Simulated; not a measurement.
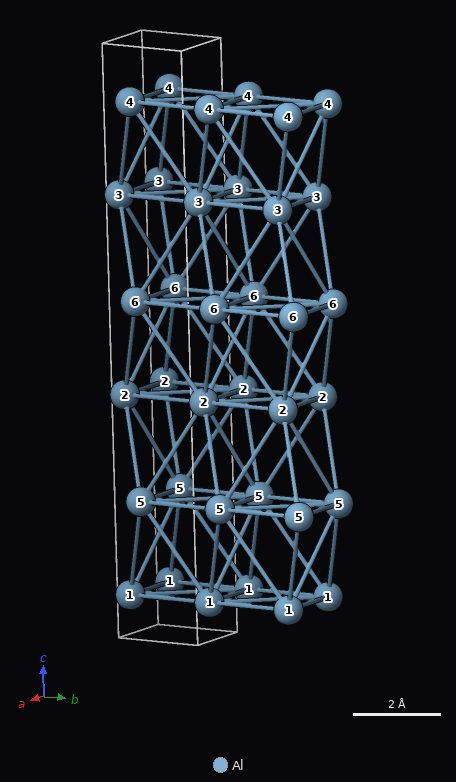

The structure (ball-and-stick view of the cell of the calculation, set on other vectors, repeated 2 × 3 × 1, seen slightly off an axis; atoms are numbered from 1 in the order of the input). An atom can appear more than once, as a periodic image.

## Al: single-point calculation

System: Al (P-1, 6 atoms in the cell).
Method: DFT PBEsol+D3(BJ), scalar-relativistic, plane waves, PAW, PAW set soft_1, no spin polarisation.

The structure derives from a Materials Project entry. Figures and captions count atoms from 1; the log counts them from 0 in places.

What the program printed:
```
Warning: [file] the record states the generating functional pbe (its physics header spells it `PBE`), which answers neither for hamiltonian.xc's functional nor for the pbesol family's — results may be inconsistent (PPs are generated against a specific XC)
Engine: dft, aarch64-unknown-linux-gnu
Pseudopotentials: kind: paw
Pseudopotential: Al, paw, valence charge 3, recommended cutoff 420 eV (normal), [file]
Functional definition: PBEsol
  exchange = pbesol_x
  correlation = pbesol_c
Crystal: 6 atoms, lattice volume = 93.975 Å³
Basis set: ecut = 420 eV, 1857 PW (Γ), exchange–correlation on 40×40×192 points (8 copies of the dense FFT grid, shifted against one another)
Bands: 15, of which v1, the nominal top of the filled ones, is band 9 counted from 1 (8 counted from 0)
Symmetry: 2 space group operations
Space group: P-1 (ITA 2), of the structure as read, at distance tolerance 4.5e-5 Å
k-points: 652 of 1296
Non-local potential: Al, projectors of the file, l = 0: 2, l = 1: 2, l = 2: 1
PAW form: soft (Blöchl's): semilocal exchange-correlation on the pseudo side does not see the compensation charge
PAW frozen core: Al, regenerated for the run's functional, and the local potential with it (the file was generated under x = pbe(κ = 0.804, μ = 0.2195149727645171), c = pbe(β = 0.06672455060314922))
PAW one-centre angular grid: Al, 110 points (default); XC on 64 Gauss nodes
Initial density: superposition of atomic densities (chi_scale 0.1, normalization cell)
Initial wavefunctions: pseudopotential atomic-orbital guess
Functional: x = pbesol(κ = 0.804, μ = 0.12345679012345678), c = pbesol(β = 0.046)
SCF iter   1: F=—  HF=-3149.016894 eV  |F-HF|=—  |Δ(HF+E_count)|=         —  Δρ=2.38e-2  dr2=6.62e-1  ethr=3.10e-3  ⟨swp⟩=6.4  Hψ=63120  notcnv=0  defer=3
preconditioner: auto → none  [metal: Δε(μ)=0.006 eV  Ē_g=7.562 eV  σ=0.150 eV  W_gap=0.02  n_scr=8 (ndim 8)  ℏωp=16.3 eV  f_vac=0.000  D(μ)=2.36/eV (n_scr^D=8)  sad-step TF]
SCF iter   2: F=—  HF=-3148.838540 eV  |F-HF|=—  |Δ(HF+E_count)|=   1.78e-1  Δρ=1.55e-2  dr2=3.11e-1  ethr=3.10e-3  ⟨swp⟩=1.0  Hψ=14996  notcnv=0  defer=6
SCF iter   3: F=—  HF=-3148.697681 eV  |F-HF|=—  |Δ(HF+E_count)|=   1.41e-1  Δρ=2.15e-3  dr2=1.69e-1  ethr=1.73e-3  ⟨swp⟩=1.8  Hψ=10493  notcnv=0  defer=8
SCF iter   4: F=—  HF=-3148.690569 eV  |F-HF|=—  |Δ(HF+E_count)|=   7.11e-3  Δρ=5.43e-4  dr2=5.49e-3  ethr=9.40e-4  ⟨swp⟩=1.1  Hψ=9173  notcnv=0  defer=11
SCF iter   5: F=—  HF=-3148.690016 eV  |F-HF|=—  |Δ(HF+E_count)|=   5.53e-4  Δρ=2.61e-4  dr2=4.05e-4  ethr=3.05e-5  ⟨swp⟩=1.2  Hψ=10069  notcnv=0  defer=36
SCF iter   6: F=—  HF=-3148.689922 eV  |F-HF|=—  |Δ(HF+E_count)|=   9.38e-5  Δρ=6.88e-5  dr2=1.48e-5  ethr=2.25e-6  ⟨swp⟩=2.0  Hψ=12238  notcnv=0  defer=38
SCF iter   7: F=—  HF=-3148.689954 eV  |F-HF|=—  |Δ(HF+E_count)|=   3.17e-5  Δρ=3.46e-5  dr2=5.31e-6  ethr=8.20e-8  ⟨swp⟩=2.0  Hψ=12742  notcnv=0  defer=689
SCF iter   8: F=—  HF=-3148.689953 eV  |F-HF|=—  |Δ(HF+E_count)|=   9.73e-7  Δρ=1.17e-5  dr2=1.88e-7  ethr=2.95e-8  ⟨swp⟩=1.8  Hψ=11696  notcnv=0  defer=689
SCF iter   9: F=-3148.689953 eV  HF=-3148.689953 eV  |F-HF|=3.41e-9  |Δ(HF+E_count)|=   1.59e-8  Δρ=2.61e-6  dr2=6.74e-9  ethr=5.56e-10  ⟨swp⟩=9.3  Hψ=55218  notcnv=0
SCF 1 converged in 9 iterations: F = -3148.689953 eV  dr2 = 6.74e-9
  greatest PAW one-centre occupation: 0.476 electrons in one spin orbital (limit 2), on the Al atom at site 3 (counted from 0), in its partial waves of l = 0
SCF converged after 9 iterations
Free energy (F): -3148.689953 eV
Harris-Foulkes:  -3148.689953 eV  (|F-HF|=3.41e-9)
Internal energy: -3148.663183 eV  (E = F + TS)
E sigma→0 (E₀):  -3148.676568 eV
Entropy (-TS):   -0.026770 eV (-4.462 meV/atom)
Fermi energy:    8.378110 eV
--- Per-component energies (eV) ---
  E_band       = 69.400211
  E_kinetic    = 140.355628
  E_local      = 65.661205  (includes V_loc(G=0)·N_el)
  E_nonlocal   = 62.373608
  E_hartree    = 0.730353
  E_xc         = -226.811934
  E_vxc        = -179.035262  (∫ρ·V_xc dr)
  E_paw        = -2741.067011  (= ΣΔE_a)
  E_vpaw       = -21.415612  (= ΣTr[D̂ρ^β])
  E_aug_tail   = -0.000019  (compensation charges beyond the density's cutoff)
  E_ewald      = -448.011175
  E_disp       = -2.008674  (pairwise vdW)
  E_core_change = 0.114834  (= ΣΔE_core)
  E_smearing   = -0.026770  (= −TS)
  E_closure    = 0.000000  (closes the sum)
  Σ components = -3148.689953   (vs F -3148.689953, Δ=0.00e0)
--- Forces (eV/Å), atoms counted from 1 ---
  atom   1  Al     0.51826234     0.00803308     1.62895942
  atom   2  Al     0.01240779     0.00013319     0.01606733
  atom   3  Al     0.02050778    -0.01015868     0.04391204
  atom   4  Al    -0.51826234    -0.00803308    -1.62895942
  atom   5  Al    -0.02050778     0.01015868    -0.04391204
  atom   6  Al    -0.01240779    -0.00013319    -0.01606733
  max |Σ_I F_I| component: 1.60e-16 eV/Å
--- Stress (GPa, compression-positive) ---
        0.765706      -0.323269       2.170976
       -0.323269       0.549893       0.167492
        2.170976       0.167492       5.405713
  P = ⅓ Tr σ = 2.2404 GPa (22.404 kbar)
--- Band table (eV; the first three rows and the last of 652) ---
  k-point 0: bands = ["-3.0680", "-2.3301", "-2.2836", "-0.0624", "-0.0541", "3.4989", "3.7278", "8.5544", "8.6410", "14.5676", "14.7991", "19.7752", "19.8073", "19.8666", "19.9261"]
  k-point 1: bands = ["-3.0213", "-2.6377", "-1.8819", "-0.7568", "0.7291", "2.5618", "4.7470", "7.2371", "10.0291", "13.0819", "16.2986", "19.2759", "19.7611", "19.7855", "19.9320"]
  k-point 2: bands = ["-2.9050", "-2.8482", "-1.3771", "-1.3533", "1.5988", "1.6082", "5.9256", "5.9790", "11.4580", "11.5967", "17.6734", "18.1075", "19.7351", "19.7883", "19.8868"]
  k-point 651: bands = ["3.0565", "3.1601", "3.6758", "3.6899", "3.8886", "3.9773", "5.6939", "5.9795", "6.2664", "6.4099", "8.7342", "9.5824", "9.6886", "10.4285", "13.5906"]
```

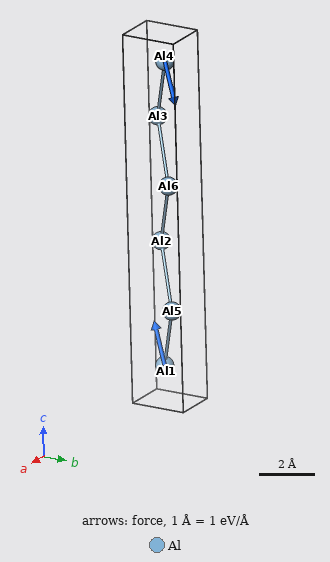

Forces on the atoms as blue arrows (ball-and-stick view of the cell of the calculation, set on other vectors, seen slightly off an axis; atoms are numbered from 1 in the order of the input); the smallest are left out. The largest act on Al1, Al4 (1.71 eV/Å). The geometry is not a stationary point of this energy.

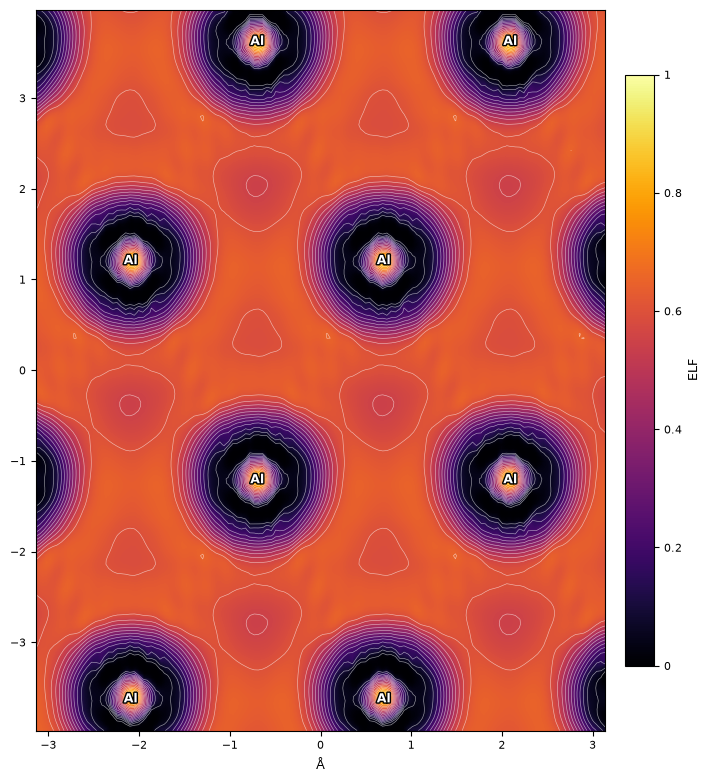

Electron localisation function on the (001) plane of the conventional cell. The plotted fields are those of the smooth pseudo-waves, so they aren't physical inside the PAW spheres.

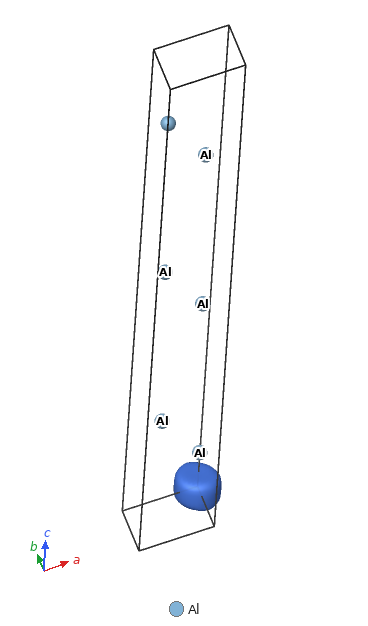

Isosurface of the electron localisation function at 0.7 (blue), seen at an oblique angle. Core shells and regions of very low density are left out. Sticks mark near contacts. The outline is the cell set on symmetry axes. The ELF exceeds this value in one region between bonded Al–Al atoms (shared pairs), counted in one cell of 6 atoms.  Values along some short contacts: Al–Al (2.37 Å): the ELF peaks at about 0.90 between the atoms (localised, shared-pair bonding).

The run was set up as follows.

Input file:
```yaml
crystal:
  lattice:
    - [-2.7899121276, 0.0, 0.0]
    - [-1.3949560638, -2.4161347768, 0.0]
    - [-2.324926773, -1.6107565179, 13.9412785744]
  atoms:
    - { symbol: Al, position: [0.6249916667, 0.6111, 0.08335] }
    - { symbol: Al, position: [0.458325, 0.3888777778, 0.4166833333] }
    - { symbol: Al, position: [0.2916583333, 0.1666555556, 0.7500166667] }
    - { symbol: Al, position: [-0.1250083333, -0.2777888889, 0.9166833333] }
    - { symbol: Al, position: [0.208325, 0.1666555556, 0.2500166667] }
    - { symbol: Al, position: [0.0416583333, -0.0555666667, 0.58335] }
basis:
  ecutwfc: 420
kpoints:
  mp_grid: { grid: [18, 18, 4] }
hamiltonian:
  xc: pbesol
  pseudopotentials: { kind: paw, paw: { folder: soft_1 } }
  dispersion: d3bj
scf:
  occupations: { method: gaussian, width: 0.15 }
output:
  forces: true
  stress: true
  eigenvalues: true
  write_density: true
  write_potential: true
  elf: true
  volumetric_format: npy
```

Launch command:
```bash
dft run input.yaml --threads 2 --pin off --max-ram 4096MiB --backend cpu --events-out ev --progress --plain --runs-dir out
```

Key numbers:

| quantity | value |
| --- | --- |
| outcome | converged |
| space group (tolerance 0.01 Å) | P-1 (2) |
| electrons treated | 18 |
| free energy | −3148.6900 eV |
| Fermi energy | 8.378 eV |
| gap on the k-point mesh | none (metallic) |
| pressure | 2.24 GPa |
| largest force (length of the vector) | 1.709 eV/Å |
| hardware | 2 threads of Arm Neoverse N1, 98 GiB of memory available, shared host |
| wall time | 64 s (CPU time 2.1 min) |
| peak memory | 0.92 GiB |

Remarks:

The program warns: the PAW datasets were made with another functional.
